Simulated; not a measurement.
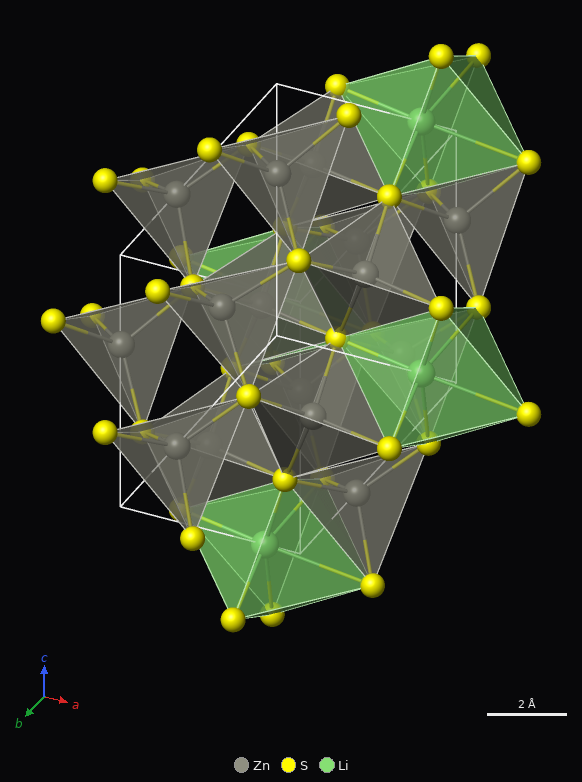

Fig. 1: The input geometry (polyhedral view of the cell of the calculation, seen at an oblique angle; polyhedra are completed across the faces of the cell).

# Nudged elastic band of LiZn$_{6}$S$_{6}$ (charge +1) (part 1 of 2)

The run: nudged elastic band of LiZn$_{6}$S$_{6}$ (defect cell, 13 atoms in the cell, total charge +1). Method and program: DFT PBE, scalar-relativistic, plane waves, PAW, no spin polarisation.

The structure derives from a Materials Project entry. It belongs to a series of runs on one base structure; here: climbing-image band for the jump of Li by 3.15 A.

**Output**
```
Warning: neb: disabling space-group detection — the band's intermediate images generally break the endpoint symmetry, so no spatial operation reduces the k-mesh or symmetrises the density, except that a semilocal band can use its path's symmetry ahead of convergence; time reversal is kept, so that k and −k are solved as one point where they differ and the mesh holds both, and exact exchange and, on two spinor components, a DFT+U term hold to it where the run has them: on two components no moment then forms, and a state that bears one, which a typed moment (crystal.atoms[].spin; refused beside efield: under a hybrid functional) reaches, can lie lower, under hf by electronvolts; crystal.symmetry.detect: false (a key that needs symmetry detection or time reversal refuses this as the deck is read) with time_reversal: false beside it drops time reversal too
Engine: dft, x86_64-unknown-linux-gnu
Pseudopotentials: kind: paw
Pseudopotential: Zn, paw, valence charge 12, recommended cutoff 420 eV (normal), Zn.paw
Pseudopotential: S, paw, valence charge 6, recommended cutoff 420 eV (normal), S.paw
Pseudopotential: Li, paw, valence charge 3, recommended cutoff 420 eV (normal), Li.paw
Functional definition: PBE
  parameter kappa = 0.804
  parameter beta = 0.06672455060314922
  exchange = pbe_x(kappa = kappa, mu = beta*pi^2/3)
  correlation = pbe_c(beta = beta)
parallel-image band execution: 4 concurrent image workers
NEB image 0
Crystal: 13 atoms, lattice volume = 242.044 Å³
Basis set: ecut = 420 eV, 4737 PW (Γ), exchange–correlation on 90×90×90 points (8 copies of the dense FFT grid, shifted against one another)
Bands: 68, of which v1, the nominal top of the filled ones, is band 55 counted from 1 (54 counted from 0)
Symmetry: 1 space group operations
k-points: 8
Non-local potential: Zn, projectors of the file, l = 0: 2, l = 1: 2, l = 2: 3, l = 3: 1
Non-local potential: S, projectors of the file, l = 0: 2, l = 1: 2, l = 2: 2
Non-local potential: Li, projectors of the file, l = 0: 3, l = 1: 2, l = 2: 1
PAW form: soft (Blöchl's): semilocal exchange-correlation on the pseudo side does not see the compensation charge
PAW one-centre angular grid: Zn, 590 points (default); XC on 64 Gauss nodes
PAW one-centre angular grid: S, 110 points (default); XC on 64 Gauss nodes
PAW one-centre angular grid: Li, 110 points (default); XC on 64 Gauss nodes
Initial density: superposition of atomic densities (neutral atoms scaled as one to the charged cell's electrons: chi_scale 0, normalization atom), corrected by the library's trained network
Initial wavefunctions: pseudopotential atomic-orbital guess
Functional: x = pbe(κ = 0.804, μ = 0.2195149727645171), c = pbe(β = 0.06672455060314922)
SCF iter   1: F=—  HF=-25549.690193 eV  |F-HF|=—  |Δ(HF+E_count)|=         —  Δρ=3.85e-2  dr2=2.20e0  ethr=1.77e-3  ⟨swp⟩=7.2  Hψ=2509  notcnv=0  defer=9
preconditioner: auto → Resta (q_TF=auto, 2.392 Å⁻¹)  ε∞=5.8  [insulator: Δε(μ)=2.177 eV  Ē_g=11.269 eV  σ=0.020 eV  W_gap=1.00  n_scr=58 (ndim 8)  ℏωp=24.8 eV  f_vac=0.028  D(μ)=0.00/eV (n_scr^D=0)  ε∞_Penn≈5.8]
SCF iter   2: F=—  HF=-25548.974418 eV  |F-HF|=—  |Δ(HF+E_count)|=   7.16e-1  Δρ=3.37e-3  dr2=4.56e-2  ethr=1.77e-3  ⟨swp⟩=2.0  Hψ=1062  notcnv=0  defer=58
SCF iter   3: F=—  HF=-25548.852253 eV  |F-HF|=—  |Δ(HF+E_count)|=   1.22e-1  Δρ=5.82e-3  dr2=8.25e-2  ethr=4.14e-5  ⟨swp⟩=2.0  Hψ=1062  notcnv=0  defer=58
SCF iter   4: F=—  HF=-25548.833252 eV  |F-HF|=—  |Δ(HF+E_count)|=   1.90e-2  Δρ=1.56e-3  dr2=1.05e-2  ethr=4.14e-5  ⟨swp⟩=2.0  Hψ=916  notcnv=0  defer=58
SCF iter   5: F=—  HF=-25548.837620 eV  |F-HF|=—  |Δ(HF+E_count)|=   4.37e-3  Δρ=7.95e-4  dr2=2.06e-3  ethr=9.52e-6  ⟨swp⟩=2.0  Hψ=897  notcnv=0  defer=58
SCF iter   6: F=—  HF=-25548.837723 eV  |F-HF|=—  |Δ(HF+E_count)|=   1.03e-4  Δρ=3.25e-4  dr2=2.78e-4  ethr=1.87e-6  ⟨swp⟩=2.0  Hψ=922  notcnv=0  defer=58
SCF iter   7: F=—  HF=-25548.837763 eV  |F-HF|=—  |Δ(HF+E_count)|=   4.00e-5  Δρ=6.55e-5  dr2=1.86e-5  ethr=2.53e-7  ⟨swp⟩=2.0  Hψ=867  notcnv=0  defer=58
SCF iter   8: F=—  HF=-25548.837566 eV  |F-HF|=—  |Δ(HF+E_count)|=   1.97e-4  Δρ=1.57e-5  dr2=7.53e-7  ethr=1.69e-8  ⟨swp⟩=2.0  Hψ=918  notcnv=0  defer=58
SCF iter   9: F=-25548.837569 eV  HF=-25548.837568 eV  |F-HF|=1.05e-7  |Δ(HF+E_count)|=   2.19e-6  Δρ=4.30e-6  dr2=6.65e-8  ethr=9.09e-11  ⟨swp⟩=4.6  Hψ=1908  notcnv=0
SCF 1 converged in 9 iterations: F = -25548.837569 eV  dr2 = 6.65e-8
  greatest PAW one-centre occupation: 1.000 electrons in one spin orbital (limit 2), on the Li atom at site 12 (counted from 0), in its partial waves of l = 0
NSCF: frozen V_eff on 8 k-points
NEB image 6
SCF iter   1: F=—  HF=-25549.689911 eV  |F-HF|=—  |Δ(HF+E_count)|=         —  Δρ=3.85e-2  dr2=2.20e0  ethr=1.77e-3  ⟨swp⟩=7.5  Hψ=2537  notcnv=0  defer=9
SCF iter   2: F=—  HF=-25548.974140 eV  |F-HF|=—  |Δ(HF+E_count)|=   7.16e-1  Δρ=3.37e-3  dr2=4.55e-2  ethr=1.77e-3  ⟨swp⟩=2.0  Hψ=1062  notcnv=0  defer=58
SCF iter   3: F=—  HF=-25548.851970 eV  |F-HF|=—  |Δ(HF+E_count)|=   1.22e-1  Δρ=5.82e-3  dr2=8.25e-2  ethr=4.14e-5  ⟨swp⟩=2.0  Hψ=1062  notcnv=0  defer=58
SCF iter   4: F=—  HF=-25548.832965 eV  |F-HF|=—  |Δ(HF+E_count)|=   1.90e-2  Δρ=1.56e-3  dr2=1.05e-2  ethr=4.14e-5  ⟨swp⟩=2.0  Hψ=916  notcnv=0  defer=58
SCF iter   5: F=—  HF=-25548.837337 eV  |F-HF|=—  |Δ(HF+E_count)|=   4.37e-3  Δρ=7.98e-4  dr2=2.07e-3  ethr=9.52e-6  ⟨swp⟩=2.0  Hψ=897  notcnv=0  defer=58
SCF iter   6: F=—  HF=-25548.837427 eV  |F-HF|=—  |Δ(HF+E_count)|=   8.96e-5  Δρ=3.24e-4  dr2=2.79e-4  ethr=1.88e-6  ⟨swp⟩=2.0  Hψ=922  notcnv=0  defer=58
SCF iter   7: F=—  HF=-25548.837466 eV  |F-HF|=—  |Δ(HF+E_count)|=   3.92e-5  Δρ=6.59e-5  dr2=1.89e-5  ethr=2.53e-7  ⟨swp⟩=2.0  Hψ=867  notcnv=0  defer=58
SCF iter   8: F=—  HF=-25548.837566 eV  |F-HF|=—  |Δ(HF+E_count)|=   1.00e-4  Δρ=1.55e-5  dr2=7.36e-7  ethr=1.72e-8  ⟨swp⟩=2.0  Hψ=918  notcnv=0  defer=58
SCF iter   9: F=-25548.837569 eV  HF=-25548.837568 eV  |F-HF|=9.94e-8  |Δ(HF+E_count)|=   2.18e-6  Δρ=4.19e-6  dr2=6.26e-8  ethr=9.09e-11  ⟨swp⟩=4.6  Hψ=1908  notcnv=0
SCF 2 converged in 9 iterations: F = -25548.837569 eV  dr2 = 6.26e-8
[... from here on the iterations of each SCF are left out, up to the last one ...]
NSCF: frozen V_eff on 8 k-points
NEB end point (image 0): max|allowed force component| = 1.543e-2 eV/Å (the criterion of neb.relax_end_points is 1.000e-2)
NEB end point (image 6): max|allowed force component| = 1.559e-2 eV/Å (the criterion of neb.relax_end_points is 1.000e-2)
NEB image 1
preconditioner: auto → Resta (q_TF=auto, 2.392 Å⁻¹)  ε∞=5.8  [insulator: Δε(μ)=2.160 eV  Ē_g=11.265 eV  σ=0.020 eV  W_gap=1.00  n_scr=58 (ndim 8)  ℏωp=24.8 eV  f_vac=0.028  D(μ)=0.00/eV (n_scr^D=0)  ε∞_Penn≈5.8]
SCF 3 converged in 9 iterations: F = -25548.633030 eV  dr2 = 6.96e-8
NEB image 2
preconditioner: auto → Resta (q_TF=auto, 2.392 Å⁻¹)  ε∞=5.8  [insulator: Δε(μ)=2.119 eV  Ē_g=11.268 eV  σ=0.020 eV  W_gap=1.00  n_scr=58 (ndim 8)  ℏωp=24.8 eV  f_vac=0.029  D(μ)=0.00/eV (n_scr^D=0)  ε∞_Penn≈5.8]
SCF 4 converged in 10 iterations: F = -25548.191783 eV  dr2 = 8.19e-9
NEB image 3
preconditioner: auto → Resta (q_TF=auto, 2.392 Å⁻¹)  ε∞=5.8  [insulator: Δε(μ)=2.100 eV  Ē_g=11.264 eV  σ=0.020 eV  W_gap=1.00  n_scr=58 (ndim 8)  ℏωp=24.8 eV  f_vac=0.030  D(μ)=0.00/eV (n_scr^D=0)  ε∞_Penn≈5.8]
SCF 5 converged in 9 iterations: F = -25547.981482 eV  dr2 = 5.75e-8
NEB image 4
preconditioner: auto → Resta (q_TF=auto, 2.392 Å⁻¹)  ε∞=5.8  [insulator: Δε(μ)=2.121 eV  Ē_g=11.273 eV  σ=0.020 eV  W_gap=1.00  n_scr=58 (ndim 8)  ℏωp=24.8 eV  f_vac=0.029  D(μ)=0.00/eV (n_scr^D=0)  ε∞_Penn≈5.8]
SCF 6 converged in 9 iterations: F = -25548.236004 eV  dr2 = 6.69e-8
NEB image 5
preconditioner: auto → Resta (q_TF=auto, 2.392 Å⁻¹)  ε∞=5.8  [insulator: Δε(μ)=2.159 eV  Ē_g=11.280 eV  σ=0.020 eV  W_gap=1.00  n_scr=58 (ndim 8)  ℏωp=24.8 eV  f_vac=0.029  D(μ)=0.00/eV (n_scr^D=0)  ε∞_Penn≈5.8]
SCF 7 converged in 9 iterations: F = -25548.649005 eV  dr2 = 6.02e-8
NEB iter   1: max|band force component| = 8.848e-1 eV/Å  barrier→ = 0.8561 eV  barrier← = 0.8561 eV  Δτ_max = 0.0553 Å  (64 SCF iters)
NEB image 1
Initial density: handed on by an earlier stage of this run
Initial wavefunctions: those handed on with the density
preconditioner: auto → Resta (q_TF=auto, 2.392 Å⁻¹)  ε∞=6.5  [insulator: Δε(μ)=2.085 eV  Ē_g=10.555 eV  σ=0.020 eV  W_gap=1.00  n_scr=58 (ndim 8)  ℏωp=24.8 eV  f_vac=0.039  D(μ)=0.00/eV (n_scr^D=0)  ε∞_Penn≈6.5]
SCF 8 converged in 8 iterations: F = -25548.684377 eV  dr2 = 5.45e-8
NEB image 2
preconditioner: auto → Resta (q_TF=auto, 2.392 Å⁻¹)  ε∞=6.5  [insulator: Δε(μ)=2.050 eV  Ē_g=10.565 eV  σ=0.020 eV  W_gap=1.00  n_scr=58 (ndim 8)  ℏωp=24.8 eV  f_vac=0.041  D(μ)=0.00/eV (n_scr^D=0)  ε∞_Penn≈6.5]
SCF 9 converged in 9 iterations: F = -25548.333764 eV  dr2 = 1.19e-8
NEB image 3
preconditioner: auto → Resta (q_TF=auto, 2.392 Å⁻¹)  ε∞=6.5  [insulator: Δε(μ)=2.035 eV  Ē_g=10.561 eV  σ=0.020 eV  W_gap=1.00  n_scr=58 (ndim 8)  ℏωp=24.8 eV  f_vac=0.040  D(μ)=0.00/eV (n_scr^D=0)  ε∞_Penn≈6.5]
SCF 10 converged in 9 iterations: F = -25548.158568 eV  dr2 = 1.27e-8
NEB image 4
preconditioner: auto → Resta (q_TF=auto, 2.392 Å⁻¹)  ε∞=6.5  [insulator: Δε(μ)=2.066 eV  Ē_g=10.563 eV  σ=0.020 eV  W_gap=1.00  n_scr=58 (ndim 8)  ℏωp=24.8 eV  f_vac=0.038  D(μ)=0.00/eV (n_scr^D=0)  ε∞_Penn≈6.5]
SCF 11 converged in 8 iterations: F = -25548.370140 eV  dr2 = 8.08e-8
NEB image 5
preconditioner: auto → Resta (q_TF=auto, 2.392 Å⁻¹)  ε∞=6.5  [insulator: Δε(μ)=2.101 eV  Ē_g=10.562 eV  σ=0.020 eV  W_gap=1.00  n_scr=58 (ndim 8)  ℏωp=24.8 eV  f_vac=0.038  D(μ)=0.00/eV (n_scr^D=0)  ε∞_Penn≈6.5]
SCF 12 converged in 8 iterations: F = -25548.700453 eV  dr2 = 2.88e-8
NEB iter   2: max|band force component| = 5.482e-1 eV/Å  barrier→ = 0.6790 eV  barrier← = 0.6790 eV  Δτ_max = 0.0708 Å  (42 SCF iters)
[... from here on the SCF iterations and repeated set-up lines of each step are left out, up to the last step ...]
NEB image 1
SCF 13 converged in 8 iterations: F = -25548.698090 eV  dr2 = 5.33e-8
NEB image 2
SCF 14 converged in 9 iterations: F = -25548.385650 eV  dr2 = 1.46e-8
NEB image 3
SCF 15 converged in 9 iterations: F = -25548.244868 eV  dr2 = 1.77e-8
NEB image 4
SCF 16 converged in 9 iterations: F = -25548.443730 eV  dr2 = 1.11e-8
NEB image 5
SCF 17 converged in 8 iterations: F = -25548.724610 eV  dr2 = 3.17e-8
NEB iter   3: max|band force component| = 9.406e-2 eV/Å  barrier→ = 0.5927 eV  barrier← = 0.5927 eV  CI = image 3  Δτ_max = 0.0566 Å  (43 SCF iters)
NEB image 1
SCF 18 converged in 6 iterations: F = -25548.707733 eV  dr2 = 5.75e-8
NEB image 2
SCF 19 converged in 7 iterations: F = -25548.408563 eV  dr2 = 2.03e-8
NEB image 3
SCF 20 converged in 7 iterations: F = -25548.245860 eV  dr2 = 3.49e-8
NEB image 4
SCF 21 converged in 7 iterations: F = -25548.424754 eV  dr2 = 5.99e-8
NEB image 5
SCF 22 converged in 6 iterations: F = -25548.717865 eV  dr2 = 3.34e-8
NEB iter   4: max|band force component| = 5.924e-2 eV/Å  barrier→ = 0.5917 eV  barrier← = 0.5917 eV  CI = image 3  Δτ_max = 0.0060 Å  (33 SCF iters)
NEB image 1
preconditioner: auto → Resta (q_TF=auto, 2.392 Å⁻¹)  ε∞=6.5  [insulator: Δε(μ)=2.110 eV  Ē_g=10.555 eV  σ=0.020 eV  W_gap=1.00  n_scr=58 (ndim 8)  ℏωp=24.8 eV  f_vac=0.039  D(μ)=0.00/eV (n_scr^D=0)  ε∞_Penn≈6.5]
SCF 23 converged in 5 iterations: F = -25548.707733 eV  dr2 = 3.68e-8
NEB image 2
preconditioner: auto → Resta (q_TF=auto, 2.392 Å⁻¹)  ε∞=6.5  [insulator: Δε(μ)=2.116 eV  Ē_g=10.561 eV  σ=0.020 eV  W_gap=1.00  n_scr=58 (ndim 8)  ℏωp=24.8 eV  f_vac=0.040  D(μ)=0.00/eV (n_scr^D=0)  ε∞_Penn≈6.5]
SCF 24 converged in 6 iterations: F = -25548.408562 eV  dr2 = 1.27e-8
NEB image 3
preconditioner: auto → Resta (q_TF=auto, 2.392 Å⁻¹)  ε∞=6.5  [insulator: Δε(μ)=2.112 eV  Ē_g=10.553 eV  σ=0.020 eV  W_gap=1.00  n_scr=58 (ndim 8)  ℏωp=24.8 eV  f_vac=0.039  D(μ)=0.00/eV (n_scr^D=0)  ε∞_Penn≈6.5]
SCF 25 converged in 5 iterations: F = -25548.246486 eV  dr2 = 8.89e-8
NEB image 4
preconditioner: auto → Resta (q_TF=auto, 2.392 Å⁻¹)  ε∞=6.5  [insulator: Δε(μ)=2.112 eV  Ē_g=10.548 eV  σ=0.020 eV  W_gap=1.00  n_scr=58 (ndim 8)  ℏωp=24.8 eV  f_vac=0.037  D(μ)=0.00/eV (n_scr^D=0)  ε∞_Penn≈6.5]
SCF 26 converged in 6 iterations: F = -25548.426414 eV  dr2 = 2.53e-8
NEB image 5
iter 1 solved again at ethr=7.72e-8 eV; its pass at ethr=3.10e-3 eV (dr2=8.49e-5 eV) is discarded
SCF iter   1: F=—  HF=-25548.718124 eV  |F-HF|=—  |Δ(HF+E_count)|=         —  Δρ=2.09e-4  dr2=8.89e-5  ethr=7.72e-8  ⟨swp⟩=2.6  Hψ=1769  notcnv=0
preconditioner: auto → Resta (q_TF=auto, 2.392 Å⁻¹)  ε∞=6.5  [insulator: Δε(μ)=2.111 eV  Ē_g=10.549 eV  σ=0.020 eV  W_gap=1.00  n_scr=58 (ndim 8)  ℏωp=24.8 eV  f_vac=0.037  D(μ)=0.00/eV (n_scr^D=0)  ε∞_Penn≈6.5]
SCF iter   2: F=—  HF=-25548.718110 eV  |F-HF|=—  |Δ(HF+E_count)|=   1.41e-5  Δρ=9.62e-5  dr2=1.85e-5  ethr=7.72e-8  ⟨swp⟩=2.0  Hψ=928  notcnv=0
SCF iter   3: F=—  HF=-25548.718105 eV  |F-HF|=—  |Δ(HF+E_count)|=   4.65e-6  Δρ=1.89e-5  dr2=7.93e-7  ethr=1.68e-8  ⟨swp⟩=2.0  Hψ=928  notcnv=0
SCF iter   4: F=—  HF=-25548.718105 eV  |F-HF|=—  |Δ(HF+E_count)|=   7.90e-8  Δρ=1.36e-5  dr2=4.55e-7  ethr=9.09e-11  ⟨swp⟩=4.6  Hψ=2018  notcnv=0
SCF iter   5: F=-25548.718105 eV  HF=-25548.718105 eV  |F-HF|=1.59e-8  |Δ(HF+E_count)|=   1.61e-7  Δρ=2.39e-6  dr2=5.14e-8  ethr=9.09e-11  ⟨swp⟩=3.0  Hψ=2123  notcnv=0
SCF 27 converged in 5 iterations: F = -25548.718105 eV  dr2 = 5.14e-8
NEB image 1
NSCF: frozen V_eff on 8 k-points
NEB image 2
NSCF: frozen V_eff on 8 k-points
NEB image 4
NSCF: frozen V_eff on 8 k-points
NEB image 5
NSCF: frozen V_eff on 8 k-points
NEB image 3
NSCF: frozen V_eff on 8 k-points
the band table was solved once a step of the walk had ended and its energy, with any forces and stress, was formed, with the checks that follow a solve (1988 applications of the Hamiltonian). They found nothing against the state; the energy, forces and stress were not computed again (output.eigenvalues in the input reference)
NEB iter   5: max|band force component| = 8.581e-3 eV/Å  barrier→ = 0.5911 eV  barrier← = 0.5911 eV  CI = image 3  Δτ_max = 0.0000 Å  (27 SCF iters)
```

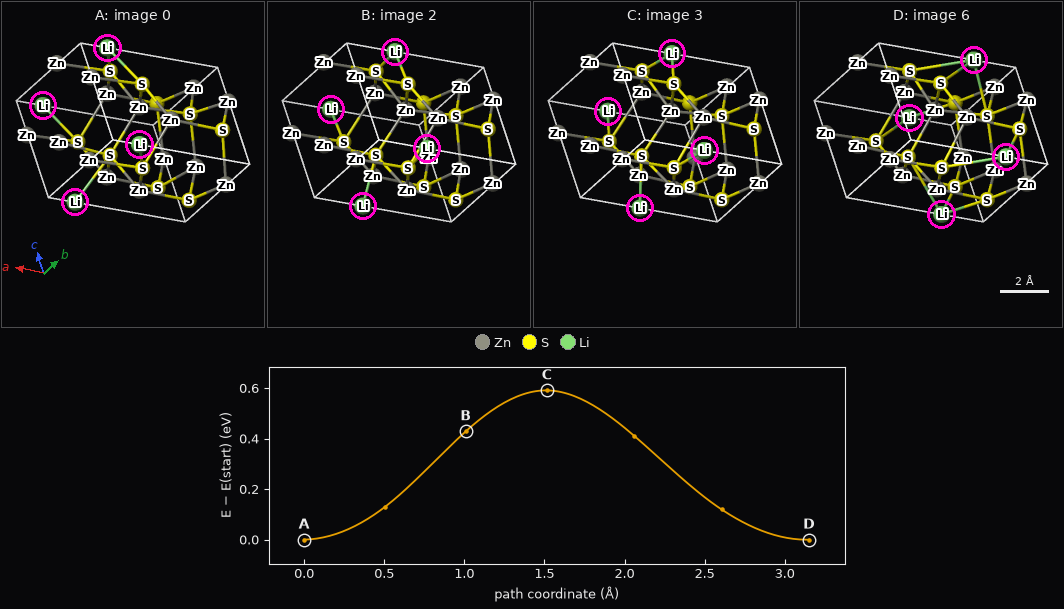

Fig. 2: Images of the last band (counted from 0; ball-and-stick, simulation cell, seen at an oblique angle), with the moving atom and its periodic copies ringed, above the energy along the path; the line is a cubic interpolation that uses the forces. The highest image is number 3, 0.591 eV above the start and 0.591 eV above the end (the climbing image); start and end have the same energy. The path is 3.15 Å long, and Li13 moves most (3.15 Å). The band converged in 5 iterations.

```
SCF converged after 5 iterations
Free energy (F): -25548.246486 eV
Harris-Foulkes:  -25548.246486 eV  (|F-HF|=5.50e-9)
Internal energy: -25548.246486 eV  (E = F + TS)
E sigma→0 (E₀):  -25548.246486 eV
Fermi energy:    6.811859 eV
--- Per-component energies (eV) ---
  E_band       = -40.939099
  E_kinetic    = 1443.803392
  E_local      = -12326.336191  (includes V_loc(G=0)·N_el)
  E_nonlocal   = 3820.969078
  E_hartree    = 5144.316566
  E_xc         = -1409.299095
  E_vxc        = -841.055946  (∫ρ·V_xc dr)
  E_paw        = -14592.029221  (= ΣΔE_a)
  E_vpaw       = -2426.950619  (= ΣTr[D̂ρ^β])
  E_aug_tail   = -0.002164  (compensation charges beyond the density's cutoff)
  E_ewald      = -7629.668852
  E_smearing   = -0.000000  (= −TS)
  E_closure    = 0.000000  (closes the sum)
  E_deformation_potential = 12.255836  (in the stress; not in F)
  Σ components = -25548.246486   (vs F -25548.246486, Δ=0.00e0)
--- Forces (eV/Å), atoms counted from 1 ---
  atom   1  Zn    -0.00612475    -0.00353738     0.00375342
  atom   2  Zn     0.00611738    -0.00352784     0.00375036
  atom   3  Zn     0.00000458     0.00706465     0.00374982
  atom   4  Zn    -0.00000716    -0.00291000    -0.00116836
  atom   5  Zn    -0.00252164     0.00145089    -0.00116719
  atom   6  Zn     0.00251715     0.00145659    -0.00117623
  atom   7  S     -0.00193714    -0.00112095    -0.00582122
  atom   8  S      0.00194749    -0.00112052    -0.00582424
  atom   9  S      0.00000556     0.00224551    -0.00582359
  atom  10  S      0.00000344     0.00111737     0.00122880
  atom  11  S      0.00096744    -0.00055643     0.00122984
  atom  12  S     -0.00096588    -0.00055945     0.00122865
  atom  13  Li    -0.00000640    -0.00000248     0.00597026
  max |Σ_I F_I| component: 6.97e-5 eV/Å
--- Band table (eV; the first three rows and the last of 8) ---
```

Cost: the PBE path search behind this (13 atoms in its input) took 2.4 min (wall time) on 4 threads of Intel Xeon at 2.5 GHz (Skylake/Cascade Lake), with a peak memory of 1.3 GiB. The command was `dft run input.yaml --threads 4 --pin off --max-ram 10240MiB --backend cpu --events-out ev --progress --plain --runs-dir out`. The host was shared, so the time is rough. The program was a development build.
